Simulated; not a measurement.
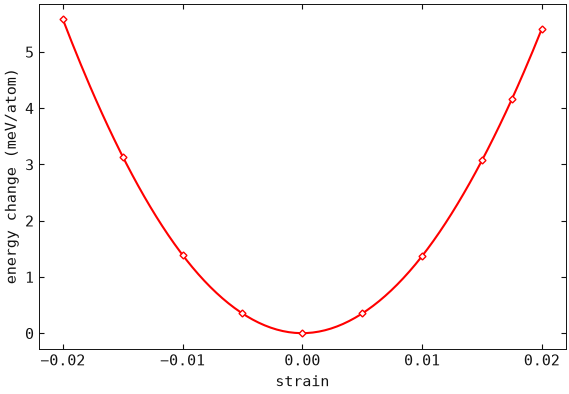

The figure shows the energy change against strain for Ti, space group P6_3/mmc (No. 194).

Starting cell:
```xyz
2
Lattice="2.9004 0.0000 0.0000 -1.4502 2.5119 0.0000 0.0000 0.0000 4.5910" Properties=species:S:1:pos:R:3 pbc="T T T"
Ti    0.0000    1.6746    1.1477
Ti    1.4502    0.8373    3.4432
```

Calculation: homogeneous strain of a crystal along one Voigt pattern with engineering shear, fractional coordinates fixed, by plane-wave density functional theory with PAW datasets, free energies less that of the undisturbed cell, pressure positive in compression; scalar-relativistic. Level: PBEsol, no spin polarisation.

wave cutoff 420 eV; k mesh 24×24×14; occupations Gaussian; smearing width 0.15 eV; k shift (0, 0, 0) (mesh steps); start relaxed; strain pattern (1, -1, 0, 0, 0, 0) (xx yy zz yz xz xy with engineering shear).

From this curve and the settings, what does the calculation give for the tensile stress summed over the strain pattern and pressure at the same points?

The tensile stress summed over the strain pattern rises from −5.3 GPa at strain −0.0200 to 5.1 GPa at 0.0200, and changes sign near 0.0000. The pressure goes from 0.109 GPa at strain −0.0200 to 0.108 GPa at 0.0200, not monotonically, with a low of 0.031 GPa at 0.0000.

```csv
strain,tensile stress summed over the strain pattern (GPa),pressure (GPa)
-0.0200,-5.3,0.109
-0.0150,-4.0,0.075
-0.0100,-2.7,0.050
-0.0050,-1.3,0.036
0.0000,0.0,0.031
0.0050,1.3,0.036
0.0100,2.6,0.050
0.0150,3.9,0.074
0.0175,4.5,0.090
0.0200,5.1,0.108
```

Timing: 10 of the runs behind this (PBEsol single point; inputs of 2 atoms) took 7.7 to 23 s of wall time each (median 19 s), on one thread of Intel Xeon 6975P-C (Granite Rapids). Launch command: `dft run input.yaml --threads 1 --pin off --max-ram 2560MiB --backend cpu --events-out ev --progress --plain --runs-dir out`. The hosts were shared, so the times are rough. The program was a development build.
